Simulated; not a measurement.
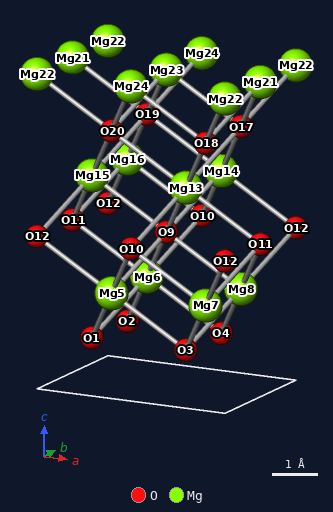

Starting structure of a slab of composition MgO (cut from the Fm-3m phase). A ball-and-stick model of the cell of the calculation, outlined in the plane, without the vacuum, seen slightly off an axis.

Case: clean slab, lower planes held. The slab is the (1 1 1) face of MgO. 12 atoms are held fixed.

Computed with an electronic-structure code, DFT PBE, scalar-relativistic, plane waves, PAW.

The input:
```yaml
crystal:
  lattice:
    - [6.0158464379, 0.0, 0.0]
    - [-3.007923219, 5.2098758405, 0.0]
    - [0.0, 0.0, 22.1398975599]
  atoms:
    - { symbol: O, position: [0.1666666667, 0.3333333333, 0.3613386186] }
    - { symbol: O, position: [0.1666666667, 0.8333333333, 0.3613386186] }
    - { symbol: O, position: [0.6666666667, 0.3333333333, 0.3613386186] }
    - { symbol: O, position: [0.6666666667, 0.8333333333, 0.3613386186] }
    - { symbol: Mg, position: [0.3333333333, 0.1666666667, 0.4168031712] }
    - { symbol: Mg, position: [0.3333333333, 0.6666666667, 0.4168031712] }
    - { symbol: Mg, position: [0.8333333333, 0.1666666667, 0.4168031712] }
    - { symbol: Mg, position: [0.8333333333, 0.6666666667, 0.4168031712] }
    - { symbol: O, position: [0.5, 0.5, 0.4722677237] }
    - { symbol: O, position: [0.5, 0.0, 0.4722677237] }
    - { symbol: O, position: [0.0, 0.5, 0.4722677237] }
    - { symbol: O, position: [0.0, 0.0, 0.4722677237] }
    - { symbol: Mg, position: [0.6666666667, 0.3333333333, 0.5277322763] }
    - { symbol: Mg, position: [0.6666666667, 0.8333333333, 0.5277322763] }
    - { symbol: Mg, position: [0.1666666667, 0.3333333333, 0.5277322763] }
    - { symbol: Mg, position: [0.1666666667, 0.8333333333, 0.5277322763] }
    - { symbol: O, position: [0.8333333333, 0.6666666667, 0.5831968288] }
    - { symbol: O, position: [0.8333333333, 0.1666666667, 0.5831968288] }
    - { symbol: O, position: [0.3333333333, 0.6666666667, 0.5831968288] }
    - { symbol: O, position: [0.3333333333, 0.1666666667, 0.5831968288] }
    - { symbol: Mg, position: [0.0, 0.5, 0.6386613814] }
    - { symbol: Mg, position: [0.0, 0.0, 0.6386613814] }
    - { symbol: Mg, position: [0.5, 0.5, 0.6386613814] }
    - { symbol: Mg, position: [0.5, 0.0, 0.6386613814] }
basis:
  ecutwfc: 420
kpoints:
  mp_grid: { grid: [3, 3, 1] }
hamiltonian:
  xc: pbe
scf:
  occupations: { method: gaussian, width: 0.05 }
output:
  forces: true
  eigenvalues: true
relax:
  adjacent_minimum: "off"
  f_tol: 0.03
  max_steps: 70
  constraints: [{ sites: [0, 1, 2, 3, 4, 5, 6, 7, 8, 9, 10, 11] }]
efield:
  axis: 3
  dipole_correction: true
  ramp_width: 0.04
```

Launched with:
```bash
dft run input.yaml --threads 4 --pin off --max-ram 10240MiB --backend cpu --events-out ev --progress --plain --runs-dir out
```

What does the optimiser find from here?

Answer. The largest moves, 0.11 Å, are those of Mg13, Mg14, Mg15 and Mg16. Mg13 goes along the normal (−c). By element the largest moves are Mg 0.11 Å, O 0.04 Å. The cell stays as it was. Among the contacts that change: Mg13–O17 2.127 → 2.216 Å, O10–Mg13 2.127 → 2.065 Å. Among the angles between lasting bonds that change: O10–Mg16–O17 180.0° → 174.4°, Mg13–O20–Mg22 180.0° → 174.6°, O17–Mg16–O19 90.0° → 85.5°. After 4 geometry steps the energy has fallen by 0.407 eV per cell of the calculation. Largest force component left free by the constraints: 1.4 eV/Å at the start, 0.002 eV/Å at the end. The run took 47 s on 4 threads of Arm Neoverse V1, with other jobs on the host, peak memory 1.3 GiB.

The end point in the same view:

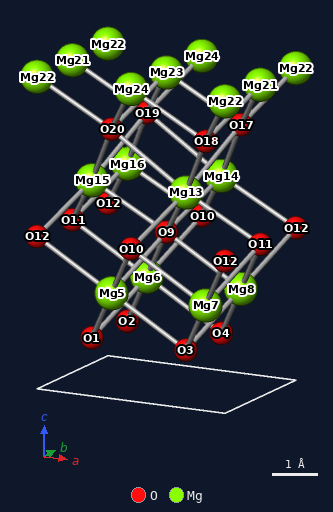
